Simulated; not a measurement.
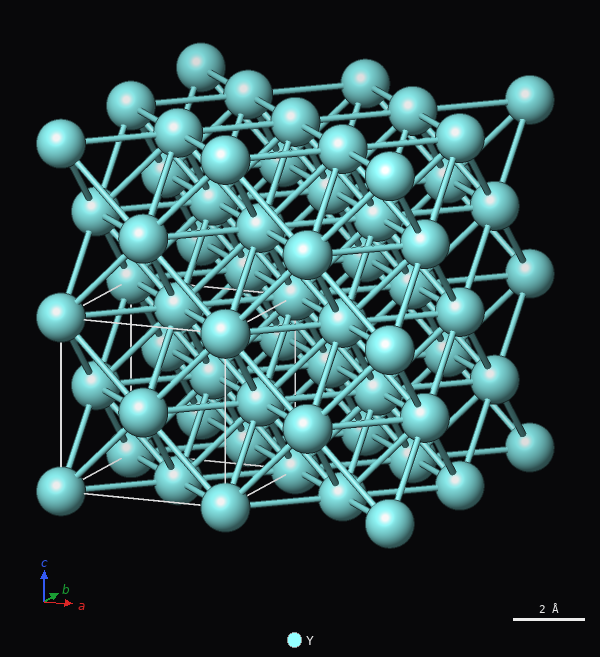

The starting point is a crystal of Y (set up in Fm-3m). The picture is a ball-and-stick view of the conventional cell (4 times the calculation's cell), repeated 2 × 2 × 2 with one cell outlined, seen slightly off an axis. Lengths and directions refer to the drawn axes.

Computed with an electronic-structure code, DFT r2SCAN, scalar-relativistic, plane waves, PAW. (plane-wave cutoff 500 eV; k-point mesh 14 × 14 × 14; occupations gaussian; smearing width 0.1 eV; no spin polarisation)

The variant: All lengths are scaled by +2.0 % (volume +6.0 %), the atoms keeping their fractional coordinates. No relaxation follows.

What does the calculation give for the changed structure?

Answer. It costs 13.1 meV per atom. The pressure goes from 0.0 to −2.0 GPa. All forces vanish by symmetry. Both are metals. Near-neighbour distances before and after: Y–Y 3.607 → 3.678 Å. The space group stays Fm-3m (No. 225).

Drawn alike, the variant:

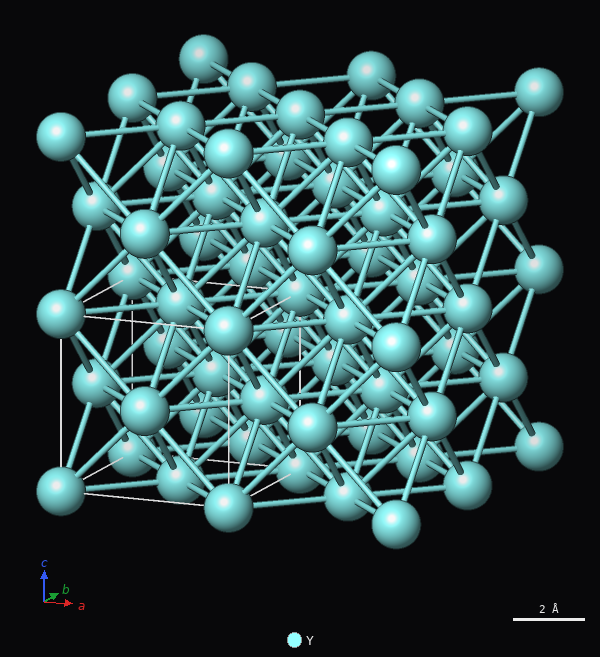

Of two timed runs behind this (r2SCAN single point), the shorter needed 5 s of wall time and the longer 19 s, on one thread of Arm Neoverse V1. Launch command: `dft run input.yaml --threads 1 --pin off --max-ram 2560MiB --backend cpu --events-out ev --progress --plain --runs-dir out`. The hosts were shared, and the program was a development build.
